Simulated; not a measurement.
EuGe₂

Input file:

```
crystal:
  lattice:
    - [4.4437295044, 0.0, 0.0]
    - [-2.2218647521, 3.8483826383, 0.0]
    - [0.0, 0.0, 4.3747786419]
  atoms:
    - { symbol: Eu, position: [0.0, 0.0, 0.0], spin: 7.0 }
    - { symbol: Ge, position: [0.3333333333, 0.6666666667, 0.48426707] }
    - { symbol: Ge, position: [0.6666666667, 0.3333333333, 0.51573293] }
hamiltonian:
  xc: pbe
  pseudopotentials: { kind: paw }
magnetization:
  spin_polarized: true
kpoints:
  mp_grid: { grid: [7, 7, 6] }
scf:
  occupations: { method: fermi_dirac, width: 0.05 }
output:
  forces: true
  stress: true
  eigenvalues: true
  write_density: true
  write_potential: true
  elf: true
  volumetric_format: npy
```

Command:

```sh
dft run input.yaml --threads 2 --pin off --max-ram 5120MiB --backend cpu --events-out ev --progress --plain --runs-dir out
```

Below, planes, directions and counts refer to the conventional cell (a = 4.44 Å, b = 4.44 Å, c = 4.37 Å, α = 90.00°, β = 90.00°, γ = 120.00°).

Space group P-3m1; a cell that goes back to a database of computed crystals (as listed there, or changed since), not necessarily the ambient phase; no Hubbard U on the f states and no spin–orbit coupling; spin-polarised.

The calculation used an electronic-structure code, Kohn-Sham DFT of a periodic cell, PBE, built-in PAW.

The density is the valence pseudo-density of a PAW calculation; it isn't the true density close to the nuclei.

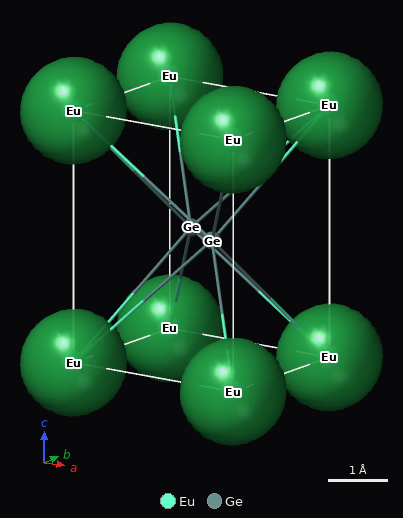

Figure 1. Isosurfaces of the spin density at +0.2 (green) and −0.2 e/Å³ (red), seen slightly off an axis. Sticks mark near contacts.

### Where is the spin, and how is it ordered?

The largest spin moments sit on Eu: +6.8 μB in one cell of 3 atoms: parallel main moments, as the calculation's own cell holds one site of this kind. The cell of the calculation (3 atoms) carries 6.9 μB of net spin moment. Only one sign reaches the isovalue.

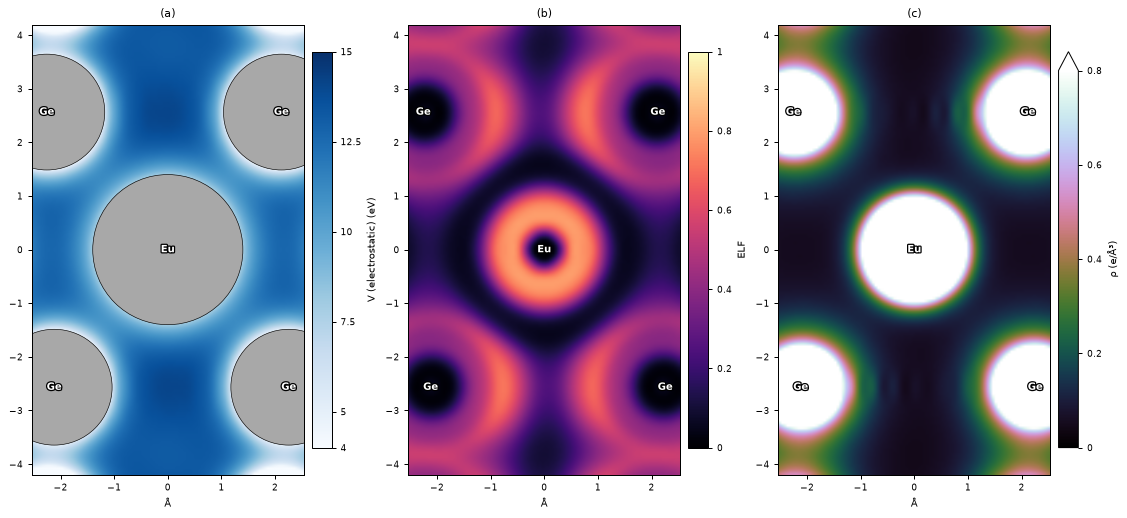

Figure 2. (a) electrostatic potential (local pseudopotential plus Hartree) felt by an electron; (b) ELF; (c) valence electron density on the (110) plane of the conventional cell. Grey discs cover the atomic cores in the potential map.

### Interpret the plot.

The plane passes through Eu and Ge nuclei. Eu–Ge (3.33 Å): ρ is about 0.12 e/Å³ halfway; the ELF peaks at about 0.55 in the valence shell of Ge, 1.2 Å from its nucleus, and drops to about 0.10 between the two atoms; no shared electron pair shows on this line. Eu–Ge (3.42 Å): ρ at the midpoint is about 0.11 e/Å³; the ELF peaks at about 0.55 in the valence shell of Ge, 1.2 Å from its nucleus, and drops to about 0.10 between the two atoms (no localised pair shows between them). Between the atoms the lowest density in this plane is 0.05 e/Å³. The features right at Eu lie inside the PAW spheres, where the map follows smoothed inner orbitals and isn't to be read closely. Outside the cores the potential energy rises away from the atoms and is highest about 2.1 Å from the nearest atoms; its zero is arbitrary.

### Metal or insulator at this level of theory?

It is metallic or semimetallic at this level of theory: no gap opens.

Cost: the PBE single point behind this (3 atoms in its input) took 12 s (wall time) on 2 threads of Arm Neoverse V1, with a peak memory of 0.49 GiB. The host was shared with other jobs. The program was a development build.
